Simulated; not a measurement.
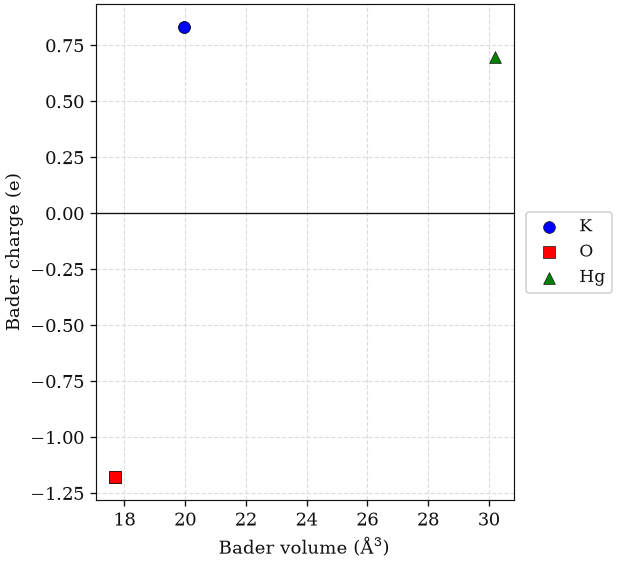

The picture comes from a calculation with the program.

Bader charges of the atoms (positive: electrons lost), against the volumes of their basins.

Input of the run:

```
crystal:
  lattice:
    - [0.0, 3.908267, 0.0]
    - [3.908267, 0.0, 0.0]
    - [1.954134, 1.954134, -6.905136]
  atoms:
    - { symbol: K, position: [0.331, 0.331, 0.338] }
    - { symbol: K, position: [0.669, 0.669, 0.662] }
    - { symbol: Hg, position: [0.0, 0.0, 0.0] }
    - { symbol: O, position: [0.141, 0.141, 0.718] }
    - { symbol: O, position: [0.859, 0.859, 0.282] }
  symmetry: { tolerance: 0.0003 }
kpoints:
  mp_grid: { grid: [3, 3, 3], shift: [0, 0, 0] }
magnetization:
  spin_polarized: false
scf:
  occupations: { method: fermi_dirac }
hamiltonian:
  pseudopotentials: { kind: paw }
  xc: pbe0
basis:
  ecutwfc: 420
  fft_grid_basis: typed
output:
  forces: true
  stress: true
  eigenvalues: true
  bader: true
  populations: true
  elf: true
  write_potential: true
  volumetric_format: npy
  dos:
    e_range: [-12, 8]
    de: 0.05
    projected: { site_lists: { Hg: [Hg], K: [K], O: [O] } }
```

> Which way does charge flow, and how much?

The Bader charges are K +0.83 e, Hg +0.70 e and O −1.18 e. Summed over the cell, K gives up most (1.7 e) and O takes most (2.4 e).

> Which atoms take the most room?

Hg has the largest basins, 30.2 Å³ on average, and O the smallest, 17.7 Å³.

Spin-orbit coupling is left out, which matters for Hg.

Time and hardware: the run behind this (5 atoms in its input) took 33 s of wall time on 2 threads (processor not recorded). The program was a development build.
